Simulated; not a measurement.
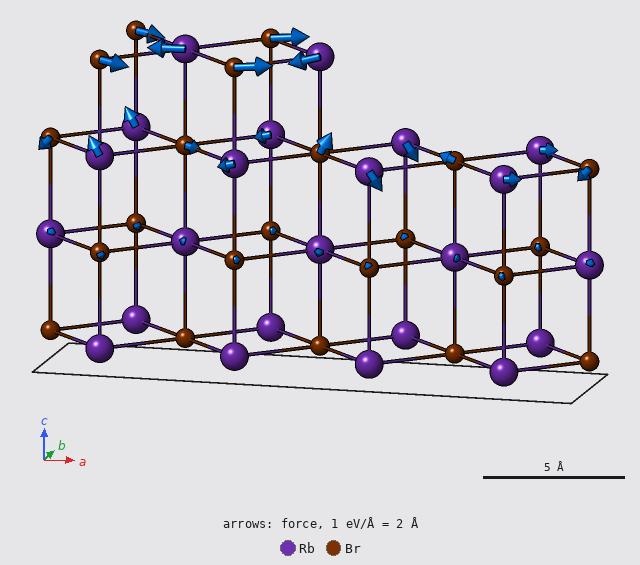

Starting geometry of a slab of composition RbBr (cut from the Fm-3m phase) with the computed forces as blue arrows. Style: ball-and-stick. Shown: the cell of the calculation, outlined in the plane, without the vacuum (origin shifted), slightly off an axis.

Case: stripe of 2 of 4 rows, two steps. 8 atoms are held fixed.

Method: DFT PBE, scalar-relativistic, plane waves, PAW. Set-up: plane-wave cutoff 420 eV; k-point mesh 2 × 6 × 1; occupations gaussian; smearing width 0.05 eV; no spin polarisation; dipole correction; atoms relaxed in a fixed cell; force threshold 0.02 eV/Å; at most 45 steps.

**Is this structure relaxed? If not, where do the atoms go?**

It isn't relaxed: the largest force vector, on a Br atom, is 0.73 eV/Å. The atoms end up moving mostly along the starting forces (cosine between the two patterns 0.87). The energy falls by 0.581 eV per cell of the calculation in 4 geometry steps. Largest force component left free by the constraints: 0.72 eV/Å at the start, 0.0043 eV/Å at the end. The atom that moves furthest is a Rb atom (0.35 Å at 78° to the normal (−c side)). Largest moves by element: Rb 0.35 Å, Br 0.25 Å. The cell stays as it was. Near-neighbour distances that change, for instance: Br–Rb 3.509 → 3.206 Å, Br–Rb 3.509 → 3.778 Å, Br–Rb 3.509 → 3.757 Å, Br–Rb 3.509 → 3.296 Å. Among the angles between lasting bonds that change: Rb–Br–Rb 90.0° → 103.0°, Rb–Br–Rb 180.0° → 168.1°, Br–Rb–Br 90.0° → 101.4°. Cost: 6.7 min on 4 threads of Arm Neoverse V2, with other jobs on the host, peak memory 5.9 GiB.
